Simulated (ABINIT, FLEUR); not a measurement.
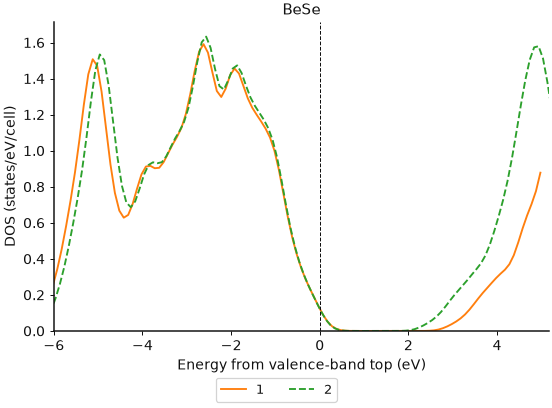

Total densities of states of zincblende BeSe, space group F-43m, 2 atoms in the primitive cell (cubic a = 5.070 Å), by two methods on the same cell. The DOS curves are built from the levels of the k mesh with Gaussians 0.55 eV wide, which also blur the band edges; ripples of that width can come from the mesh. Each is counted from its own valence-band top.

Question: Which curve is which? The methods: r2SCAN (ABINIT), LDA (FLEUR).

Answer: 1 is r2SCAN (ABINIT); 2 is LDA (FLEUR). r2SCAN (ABINIT) gives a gap of 2.99 eV and LDA (FLEUR) gives a gap of 2.39 eV.

Settings. r2SCAN (ABINIT): JTH PAW PBE v2.0, no spin polarisation, no spin-orbit coupling, 9×9×9 k mesh, 626 eV cutoff, Fermi-Dirac smearing of 0.05 eV (ABINIT 10.8.3 (patched build)). LDA (FLEUR): all-electron, no spin polarisation, no spin-orbit coupling, 9×9×9 k mesh, Fermi-Dirac smearing of 0.05 eV (FLEUR MaX-R8.1 (later development tree)).

Gaps are the smallest over all k points computed. The two runs differ in program as well. The mesh misses the band edges, which the band path finds closer together. Spin-orbit coupling is left out, which matters for Se. LDA, GGA and most meta-GGA functionals understate gaps. r2SCAN (ABINIT): the PAW data sets were made with another functional. The cell is at 5 GPa in r2SCAN.

Wall time with 2 atoms in the input: r2SCAN band structure in ABINIT, 2.2 min on one thread of Arm Neoverse V2. Time covers all that its run computed. The hosts were shared, so times are rough.
